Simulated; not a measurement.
Here is a crystal structure:

```
Cu Nd O
1.0
     3.71000    0.00000    0.00000
    -1.85500    3.21295    0.00000
     0.00000    0.00000   17.10000
Cu Nd O
3 3 6
Cartesian
  0.0000 0.0000 0.0000
  1.8550 1.0710 5.7000
  0.0000 2.1420 11.4000
  1.8550 1.0710 14.2500
  0.0000 2.1420 2.8500
  1.8550 3.2130 8.5500
  0.0000 2.1420 13.2468
  0.0000 0.0000 15.2532
  0.0000 0.0000 1.8468
  1.8550 1.0710 3.8532
  1.8550 1.0710 7.5468
  0.0000 2.1420 9.5532
```

Q: Say what kind of structure these coordinates give.

A: The stoichiometry is NdCuO₂. The lattice is rhombohedral (trigonal R) and the space group R-3m (No. 166). This arrangement goes by the name delafossite (3R) type. Atoms per cell: 12 (3 Nd, 3 Cu, 6 O). Each Cu has two O in a linear arrangement at 1.85 Å. Each Nd atom is coordinated by six O in a distorted octahedral arrangement at 2.37 Å. About every O there are three Nd and one Cu in a distorted tetrahedral arrangement (2.37 Å to Nd, 1.85 Å to Cu). The bonds build a three-dimensional framework.

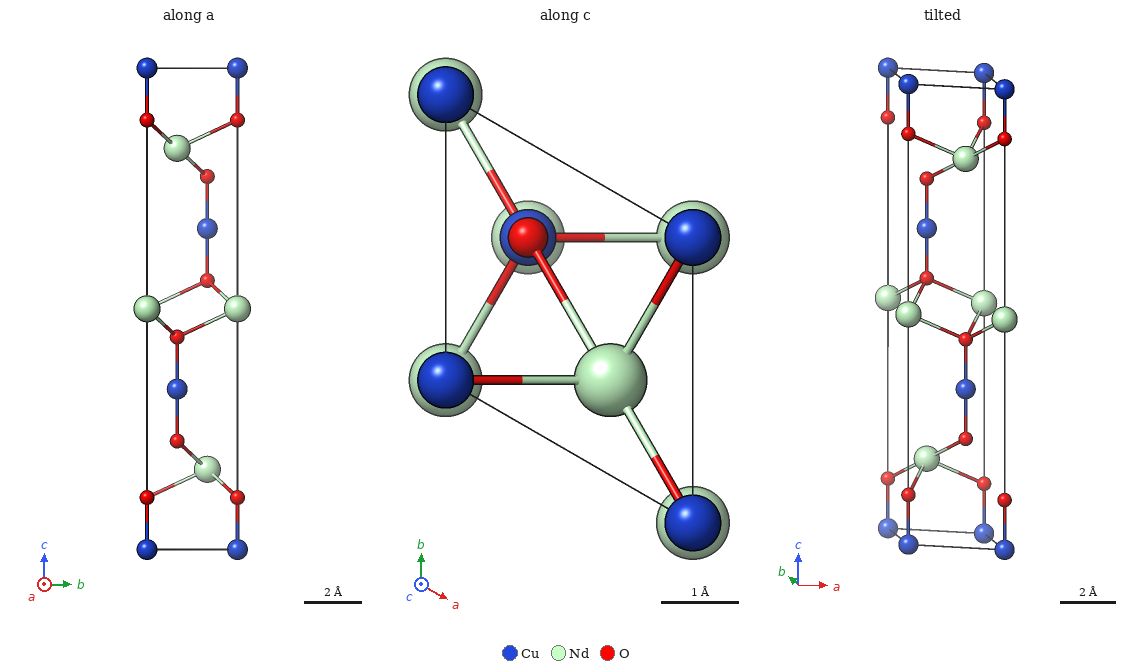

The crystal in a ball-and-stick representation, seen along the a axis, along the c axis and slightly off an axis. Lines trace the edges of the conventional unit cell. Colours: neodymium light green, copper blue, oxygen red.

Starting structure: a structure as deposited in the Crystallography Open Database. It was run through an electronic-structure code as a DFT input.

The run behind this (8 atoms in its input) needed 8.2 min on 2 threads of Arm Neoverse V1, with a peak memory of 1.6 GiB. The command was `dft run input.yaml --threads 2 --pin off --max-ram 5120MiB --backend cpu --events-out ev --progress --plain --runs-dir out`. The host was shared, and the program was a development build.
